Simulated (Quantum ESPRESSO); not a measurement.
Mn: single-point calculation

Mn (2 atoms in the cell), computed with Kohn-Sham DFT of a periodic cell, PBE, SSSP 1.3 efficiency PBE, spin-polarised (Quantum ESPRESSO 7.5).

The structure derives from a Materials Project entry. The volume is scaled by 0.96.

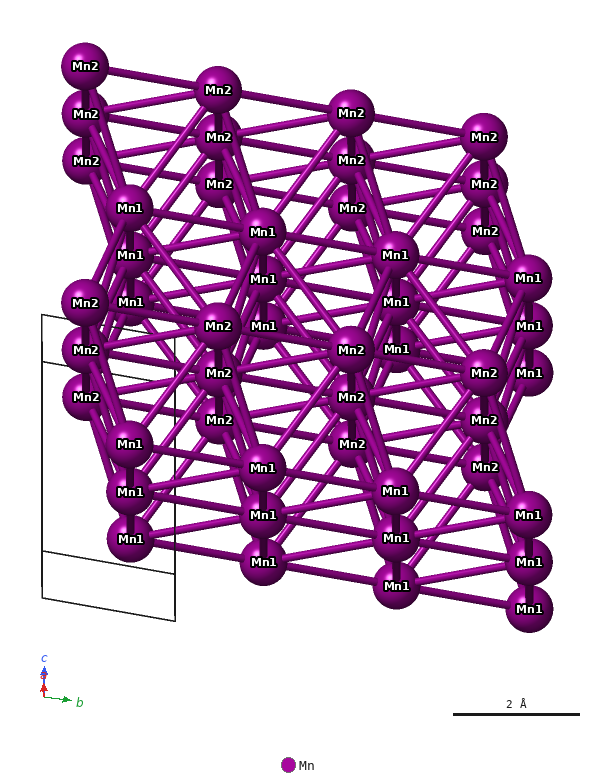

The structure (ball-and-stick view of the cell of the calculation, repeated 3 × 4 × 2, seen at an oblique angle; atoms are numbered from 1 in the order of the input). Near neighbours in the crystal (not all of them lie inside the picture): Mn has 12 Mn at 2.44 to 2.45 Å.

The input
```
&CONTROL
  calculation = 'scf'
  prefix = 'pwscf'
  outdir = './tmp'
  pseudo_dir = './pseudo'
  tprnfor = .true.
  tstress = .true.
  disk_io = 'nowf'
/
&SYSTEM
  ibrav = 0
  nat = 2
  ntyp = 1
  ecutwfc = 65
  ecutrho = 780
  nbnd = 25
  occupations = 'smearing'
  smearing = 'fd'
  degauss = 0.00367493
  nspin = 2
  starting_magnetization(1) = 0.2667
/
&ELECTRONS
  conv_thr = 4d-10
  electron_maxstep = 120
  mixing_beta = 0.3
/
ATOMIC_SPECIES
Mn    54.9380 mn_pbe_v1.5.uspp.F.UPF
CELL_PARAMETERS angstrom
   2.4500788750    0.0000000000    0.0000000000
  -1.2250394376    2.1218305471    0.0000000000
   0.0000000000    0.0000000000    3.9717802890
ATOMIC_POSITIONS crystal
Mn     0.3333333333    0.6666666667    0.2500000000
Mn     0.6666666667    0.3333333333    0.7500000000
K_POINTS automatic
12 12 7 0 0 0
```

Run as:
```bash
OMP_NUM_THREADS=1 mpirun -n 2 pw.x -nk 2 -in pw.in > pw.out
```

Log
```
This program is part of the open-source Quantum ESPRESSO suite
     for quantum simulation of materials; please cite
         "P. Giannozzi et al., J. Phys.:Condens. Matter 21 395502 (2009);
         "P. Giannozzi et al., J. Phys.:Condens. Matter 29 465901 (2017);
         "P. Giannozzi et al., J. Chem. Phys. 152 154105 (2020);
          URL
     in publications or presentations arising from this work. More details at

     Message from routine setup:
     using ibrav=0 with symmetry is DISCOURAGED, use correct ibrav instead

     K-points division:     npool     =       2
     Subspace diagonalization in iterative solution of the eigenvalue problem:
     a serial algorithm will be used

     G-vector sticks info
     --------------------
     sticks:   dense  smooth     PW     G-vecs:    dense   smooth      PW
     Sum        1159     379    121                51313     9897    1761

     Using Slab Decomposition

     bravais-lattice index     =            0
     lattice parameter (alat)  =       4.6300  a.u.
     unit-cell volume          =     139.3390 (a.u.)^3
     number of atoms/cell      =            2
     number of atomic types    =            1
     number of electrons       =        30.00
     number of Kohn-Sham states=           25
     kinetic-energy cutoff     =      65.0000  Ry
     charge density cutoff     =     780.0000  Ry
     scf convergence threshold =      4.0E-10
     mixing beta               =       0.3000
     number of iterations used =            8  plain     mixing
     Exchange-correlation=  SLA  PW   PBX  PBC
                           (   1   4   3   4   0   0   0)

     celldm(1)=   4.629978  celldm(2)=   0.000000  celldm(3)=   0.000000
     celldm(4)=   0.000000  celldm(5)=   0.000000  celldm(6)=   0.000000

     crystal axes: (cart. coord. in units of alat)
               a(1) = (   1.000000   0.000000   0.000000 )
               a(2) = (  -0.500000   0.866025   0.000000 )
               a(3) = (   0.000000   0.000000   1.621083 )

     reciprocal axes: (cart. coord. in units 2 pi/alat)
               b(1) = (  1.000000  0.577350 -0.000000 )
               b(2) = (  0.000000  1.154701  0.000000 )
               b(3) = (  0.000000 -0.000000  0.616872 )

     PseudoPot. # 1 for Mn read from file:
     mn_pbe_v1.5.uspp.F.UPF
     Pseudo is Ultrasoft + core correction, Zval = 15.0
     Generated by new atomic code, or converted to UPF format
     Using radial grid of  859 points,  6 beta functions with:
                l(1) =   0
                l(2) =   0
                l(3) =   1
                l(4) =   1
                l(5) =   2
                l(6) =   2
     Q(r) pseudized with  8 coefficients,  rinner =    0.950   0.950   0.950
                                                       0.950   0.950

     atomic species   valence    mass     pseudopotential
     Mn               15.00    54.93800     Mn( 1.00)

     Starting magnetic structure
     atomic species   magnetization
     Mn              0.267

     24 Sym. Ops., with inversion, found (12 have fractional translation)

   Cartesian axes

     site n.     atom                  positions (alat units)
         1        Mn     tau(   1) = (  -0.0000000   0.5773503   0.4052707  )
         2        Mn     tau(   2) = (   0.5000000   0.2886751   1.2158120  )

     number of k points=    76  Fermi-Dirac smearing, width (Ry)=  0.0037
                       cart. coord. in units 2pi/alat
        k(    1) = (   0.0000000   0.0000000   0.0000000), wk =   0.0009921
        k(    2) = (   0.0000000   0.0000000   0.0881245), wk =   0.0019841
        k(    3) = (   0.0000000   0.0000000   0.1762491), wk =   0.0019841
        k(    4) = (   0.0000000   0.0000000   0.2643736), wk =   0.0019841
        k(    5) = (   0.0000000   0.0962250   0.0000000), wk =   0.0059524
        k(    6) = (   0.0000000   0.0962250   0.0881245), wk =   0.0119048
        k(    7) = (   0.0000000   0.0962250   0.1762491), wk =   0.0119048
        k(    8) = (   0.0000000   0.0962250   0.2643736), wk =   0.0119048
        k(    9) = (   0.0000000   0.1924501   0.0000000), wk =   0.0059524
        k(   10) = (   0.0000000   0.1924501   0.0881245), wk =   0.0119048
        k(   11) = (   0.0000000   0.1924501   0.1762491), wk =   0.0119048
        k(   12) = (   0.0000000   0.1924501   0.2643736), wk =   0.0119048
        k(   13) = (   0.0000000   0.2886751   0.0000000), wk =   0.0059524
        k(   14) = (   0.0000000   0.2886751   0.0881245), wk =   0.0119048
        k(   15) = (   0.0000000   0.2886751   0.1762491), wk =   0.0119048
        k(   16) = (   0.0000000   0.2886751   0.2643736), wk =   0.0119048
        k(   17) = (   0.0000000   0.3849002   0.0000000), wk =   0.0059524
        k(   18) = (   0.0000000   0.3849002   0.0881245), wk =   0.0119048
        k(   19) = (   0.0000000   0.3849002   0.1762491), wk =   0.0119048
        k(   20) = (   0.0000000   0.3849002   0.2643736), wk =   0.0119048
        k(   21) = (   0.0000000   0.4811252   0.0000000), wk =   0.0059524
        k(   22) = (   0.0000000   0.4811252   0.0881245), wk =   0.0119048
        k(   23) = (   0.0000000   0.4811252   0.1762491), wk =   0.0119048
        k(   24) = (   0.0000000   0.4811252   0.2643736), wk =   0.0119048
        k(   25) = (   0.0000000  -0.5773503   0.0000000), wk =   0.0029762
        k(   26) = (   0.0000000  -0.5773503   0.0881245), wk =   0.0059524
        k(   27) = (   0.0000000  -0.5773503   0.1762491), wk =   0.0059524
        k(   28) = (   0.0000000  -0.5773503   0.2643736), wk =   0.0059524
        k(   29) = (   0.0833333   0.1443376   0.0000000), wk =   0.0059524
        k(   30) = (   0.0833333   0.1443376   0.0881245), wk =   0.0119048
        k(   31) = (   0.0833333   0.1443376   0.1762491), wk =   0.0119048
        k(   32) = (   0.0833333   0.1443376   0.2643736), wk =   0.0119048
        k(   33) = (   0.0833333   0.2405626   0.0000000), wk =   0.0119048
        k(   34) = (   0.0833333   0.2405626   0.0881245), wk =   0.0238095
        k(   35) = (   0.0833333   0.2405626   0.1762491), wk =   0.0238095
        k(   36) = (   0.0833333   0.2405626   0.2643736), wk =   0.0238095
        k(   37) = (   0.0833333   0.3367877   0.0000000), wk =   0.0119048
        k(   38) = (   0.0833333   0.3367877   0.0881245), wk =   0.0238095
        k(   39) = (   0.0833333   0.3367877   0.1762491), wk =   0.0238095
        k(   40) = (   0.0833333   0.3367877   0.2643736), wk =   0.0238095
        k(   41) = (   0.0833333   0.4330127   0.0000000), wk =   0.0119048
        k(   42) = (   0.0833333   0.4330127   0.0881245), wk =   0.0238095
        k(   43) = (   0.0833333   0.4330127   0.1762491), wk =   0.0238095
        k(   44) = (   0.0833333   0.4330127   0.2643736), wk =   0.0238095
        k(   45) = (   0.0833333   0.5292377   0.0000000), wk =   0.0119048
        k(   46) = (   0.0833333   0.5292377   0.0881245), wk =   0.0238095
        k(   47) = (   0.0833333   0.5292377   0.1762491), wk =   0.0238095
        k(   48) = (   0.0833333   0.5292377   0.2643736), wk =   0.0238095
        k(   49) = (   0.1666667   0.2886751   0.0000000), wk =   0.0059524
        k(   50) = (   0.1666667   0.2886751   0.0881245), wk =   0.0119048
        k(   51) = (   0.1666667   0.2886751   0.1762491), wk =   0.0119048
        k(   52) = (   0.1666667   0.2886751   0.2643736), wk =   0.0119048
        k(   53) = (   0.1666667   0.3849002   0.0000000), wk =   0.0119048
        k(   54) = (   0.1666667   0.3849002   0.0881245), wk =   0.0238095
        k(   55) = (   0.1666667   0.3849002   0.1762491), wk =   0.0238095
        k(   56) = (   0.1666667   0.3849002   0.2643736), wk =   0.0238095
        k(   57) = (   0.1666667   0.4811252   0.0000000), wk =   0.0119048
        k(   58) = (   0.1666667   0.4811252   0.0881245), wk =   0.0238095
        k(   59) = (   0.1666667   0.4811252   0.1762491), wk =   0.0238095
        k(   60) = (   0.1666667   0.4811252   0.2643736), wk =   0.0238095
        k(   61) = (   0.1666667   0.5773503   0.0000000), wk =   0.0059524
        k(   62) = (   0.1666667   0.5773503   0.0881245), wk =   0.0119048
        k(   63) = (   0.1666667   0.5773503   0.1762491), wk =   0.0119048
        k(   64) = (   0.1666667   0.5773503   0.2643736), wk =   0.0119048
        k(   65) = (   0.2500000   0.4330127   0.0000000), wk =   0.0059524
        k(   66) = (   0.2500000   0.4330127   0.0881245), wk =   0.0119048
        k(   67) = (   0.2500000   0.4330127   0.1762491), wk =   0.0119048
        k(   68) = (   0.2500000   0.4330127   0.2643736), wk =   0.0119048
        k(   69) = (   0.2500000   0.5292377   0.0000000), wk =   0.0119048
        k(   70) = (   0.2500000   0.5292377   0.0881245), wk =   0.0238095
        k(   71) = (   0.2500000   0.5292377   0.1762491), wk =   0.0238095
        k(   72) = (   0.2500000   0.5292377   0.2643736), wk =   0.0238095
        k(   73) = (   0.3333333   0.5773503   0.0000000), wk =   0.0019841
        k(   74) = (   0.3333333   0.5773503   0.0881245), wk =   0.0039683
        k(   75) = (   0.3333333   0.5773503   0.1762491), wk =   0.0039683
        k(   76) = (   0.3333333   0.5773503   0.2643736), wk =   0.0039683

     Dense  grid:    51313 G-vectors     FFT dimensions: (  45,  45,  72)

     Smooth grid:     9897 G-vectors     FFT dimensions: (  24,  24,  40)

     Check: negative core charge=   -0.000024
     Generating pointlists ...
     new r_m :   0.4105 (alat units)  1.9006 (a.u.) for type    1

     Initial potential from superposition of free atoms

     starting charge      28.9998, renormalised to      30.0000
     Starting wfcs are   26 randomized atomic wfcs

     Self-consistent Calculation

     iteration #  1     ecut=    65.00 Ry     beta= 0.30
     Davidson diagonalization with overlap
     ethr =  1.00E-02,  avg # of iterations =  5.0

     total energy              =    -421.91357087 Ry
     estimated scf accuracy    <       2.59413871 Ry

     total magnetization       =     3.04 Bohr mag/cell
     absolute magnetization    =     3.07 Bohr mag/cell

     iteration #  2     ecut=    65.00 Ry     beta= 0.30
     Davidson diagonalization with overlap
     ethr =  8.65E-03,  avg # of iterations =  1.9

     total energy              =    -422.29179833 Ry
     estimated scf accuracy    <       0.08126737 Ry

     total magnetization       =     4.25 Bohr mag/cell
     absolute magnetization    =     4.27 Bohr mag/cell

     iteration #  3     ecut=    65.00 Ry     beta= 0.30
     Davidson diagonalization with overlap
     ethr =  2.71E-04,  avg # of iterations =  2.3

     total energy              =    -422.33638796 Ry
     estimated scf accuracy    <       0.05534707 Ry

     total magnetization       =     3.77 Bohr mag/cell
     absolute magnetization    =     3.78 Bohr mag/cell

     iteration #  4     ecut=    65.00 Ry     beta= 0.30
     Davidson diagonalization with overlap
     ethr =  1.84E-04,  avg # of iterations =  1.5

     total energy              =    -422.37931715 Ry
     estimated scf accuracy    <       0.02495333 Ry

     total magnetization       =     2.14 Bohr mag/cell
     absolute magnetization    =     2.19 Bohr mag/cell

     iteration #  5     ecut=    65.00 Ry     beta= 0.30
     Davidson diagonalization with overlap
     ethr =  8.32E-05,  avg # of iterations =  1.7

     total energy              =    -422.36195794 Ry
     estimated scf accuracy    <       0.01435334 Ry

     total magnetization       =     1.13 Bohr mag/cell
     absolute magnetization    =     1.18 Bohr mag/cell

     iteration #  6     ecut=    65.00 Ry     beta= 0.30
     Davidson diagonalization with overlap
     ethr =  4.78E-05,  avg # of iterations =  2.2

     total energy              =    -422.38329886 Ry
     estimated scf accuracy    <       0.00350434 Ry

     total magnetization       =    -0.51 Bohr mag/cell
     absolute magnetization    =     0.51 Bohr mag/cell

     iteration #  7     ecut=    65.00 Ry     beta= 0.30
     Davidson diagonalization with overlap
     ethr =  1.17E-05,  avg # of iterations =  1.9

     total energy              =    -422.40374159 Ry
     estimated scf accuracy    <       0.00291798 Ry

     total magnetization       =     0.66 Bohr mag/cell
     absolute magnetization    =     0.68 Bohr mag/cell

     iteration #  8     ecut=    65.00 Ry     beta= 0.30
     Davidson diagonalization with overlap
     ethr =  9.73E-06,  avg # of iterations =  1.5

     total energy              =    -422.40373200 Ry
     estimated scf accuracy    <       0.00026911 Ry

     total magnetization       =     0.15 Bohr mag/cell
     absolute magnetization    =     0.16 Bohr mag/cell

     iteration #  9     ecut=    65.00 Ry     beta= 0.30
     Davidson diagonalization with overlap
     ethr =  8.97E-07,  avg # of iterations =  2.3

     total energy              =    -422.40592696 Ry
     estimated scf accuracy    <       0.00142358 Ry

     total magnetization       =     0.52 Bohr mag/cell
     absolute magnetization    =     0.54 Bohr mag/cell

     iteration # 10     ecut=    65.00 Ry     beta= 0.30
     Davidson diagonalization with overlap
     ethr =  8.97E-07,  avg # of iterations =  2.2

     total energy              =    -422.40748283 Ry
     estimated scf accuracy    <       0.00025339 Ry

     total magnetization       =     0.17 Bohr mag/cell
     absolute magnetization    =     0.18 Bohr mag/cell

     iteration # 11     ecut=    65.00 Ry     beta= 0.30
     Davidson diagonalization with overlap
     ethr =  8.45E-07,  avg # of iterations =  2.0

     total energy              =    -422.40829653 Ry
     estimated scf accuracy    <       0.00002816 Ry

     total magnetization       =    -0.04 Bohr mag/cell
     absolute magnetization    =     0.04 Bohr mag/cell

     iteration # 12     ecut=    65.00 Ry     beta= 0.30
     Davidson diagonalization with overlap
     ethr =  9.39E-08,  avg # of iterations =  1.5

     total energy              =    -422.40834472 Ry
     estimated scf accuracy    <       0.00000256 Ry

     total magnetization       =     0.01 Bohr mag/cell
     absolute magnetization    =     0.01 Bohr mag/cell

     iteration # 13     ecut=    65.00 Ry     beta= 0.30
     Davidson diagonalization with overlap
     ethr =  8.54E-09,  avg # of iterations =  1.6

     total energy              =    -422.40834802 Ry
     estimated scf accuracy    <       0.00000015 Ry

     total magnetization       =    -0.00 Bohr mag/cell
     absolute magnetization    =     0.00 Bohr mag/cell

     iteration # 14     ecut=    65.00 Ry     beta= 0.30
     Davidson diagonalization with overlap
     ethr =  5.11E-10,  avg # of iterations =  2.0

     total energy              =    -422.40834819 Ry
     estimated scf accuracy    <       0.00000001 Ry

     total magnetization       =    -0.00 Bohr mag/cell
     absolute magnetization    =     0.00 Bohr mag/cell

     iteration # 15     ecut=    65.00 Ry     beta= 0.30
     Davidson diagonalization with overlap
     ethr =  3.48E-11,  avg # of iterations =  2.0

     total energy              =    -422.40834820 Ry
     estimated scf accuracy    <          4.2E-09 Ry

     total magnetization       =    -0.00 Bohr mag/cell
     absolute magnetization    =     0.00 Bohr mag/cell

     iteration # 16     ecut=    65.00 Ry     beta= 0.30
     Davidson diagonalization with overlap
     ethr =  1.41E-11,  avg # of iterations =  2.0

     total energy              =    -422.40834821 Ry
     estimated scf accuracy    <          4.5E-10 Ry

     total magnetization       =    -0.00 Bohr mag/cell
     absolute magnetization    =     0.00 Bohr mag/cell

     iteration # 17     ecut=    65.00 Ry     beta= 0.30
     Davidson diagonalization with overlap
     ethr =  1.49E-12,  avg # of iterations =  2.1

     Magnetic moment per site  (integrated on atomic sphere of radius R)
     atom   1 (R=0.410)  charge= 13.3953  magn=  0.0000
     atom   2 (R=0.410)  charge= 13.3953  magn=  0.0000

     End of self-consistent calculation

     Number of k-points >= 100: set verbosity='high' to print the bands.

     the Fermi energy is    20.9888 ev

!    total energy              =    -422.40834822 Ry
     estimated scf accuracy    <          9.7E-11 Ry
     smearing contrib. (-TS)   =      -0.00152668 Ry
     internal energy E=F+TS    =    -422.40682153 Ry

     The total energy is F=E-TS. E is the sum of the following terms:
     one-electron contribution =    -147.19907339 Ry
     hartree contribution      =      93.73466802 Ry
     xc contribution           =     -53.09108973 Ry
     ewald contribution        =    -315.85132644 Ry

     total magnetization       =     0.00 Bohr mag/cell
     absolute magnetization    =     0.00 Bohr mag/cell

     convergence has been achieved in  17 iterations

     Forces acting on atoms (cartesian axes, Ry/au):

     atom    1 type  1   force =    -0.00000000   -0.00000000    0.00000000
     atom    2 type  1   force =     0.00000000    0.00000000    0.00000000

     Total force =     0.000000     Total SCF correction =     0.000000

     Computing stress (Cartesian axis) and pressure

          total   stress  (Ry/bohr**3)                   (kbar)     P=      109.97
   0.00075530   0.00000000   0.00000000          111.11        0.00        0.00
   0.00000000   0.00075530   0.00000000            0.00      111.11        0.00
   0.00000000   0.00000000   0.00073213            0.00        0.00      107.70

=------------------------------------------------------------------------------=
   JOB DONE.
=------------------------------------------------------------------------------=
```

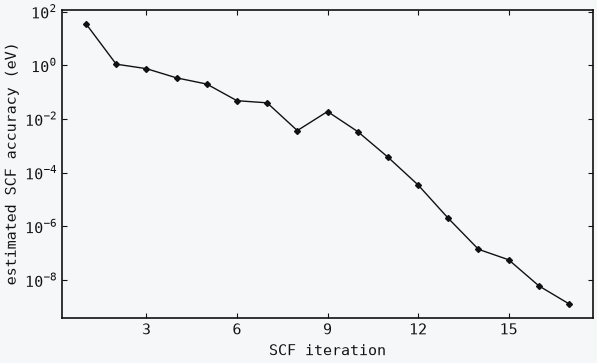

Convergence of the self-consistent field: estimated SCF accuracy against the iteration. The field takes 17 iterations in all.

Summary

```json
{"quantity": "outcome", "value": "converged"}
{"quantity": "space group (tolerance 0.01 Å)", "value": "P6₃/mmc (194)"}
{"quantity": "electrons treated", "value": "30"}
{"quantity": "free energy", "value": "−5747.1584 eV"}
{"quantity": "Fermi energy", "value": "20.989 eV"}
{"quantity": "gap on the k-point mesh", "value": "none (metallic)"}
{"quantity": "net moment of the cell", "value": "0.00 μB"}
{"quantity": "integrated absolute moment", "value": "0.00 μB"}
{"quantity": "pressure", "value": "11.00 GPa"}
{"quantity": "largest force (length of the vector)", "value": "under 0.001 eV/Å"}
{"quantity": "hardware", "value": "2 threads of Arm Neoverse N1, 16 GiB of memory available, shared host"}
{"quantity": "wall time", "value": "1.7 min (CPU time 3.4 min)"}
{"quantity": "peak memory", "value": "0.38 GiB"}
```

Remarks

The cell is under a pressure of 11.0 GPa at this level, so it is not at its volume of zero pressure.
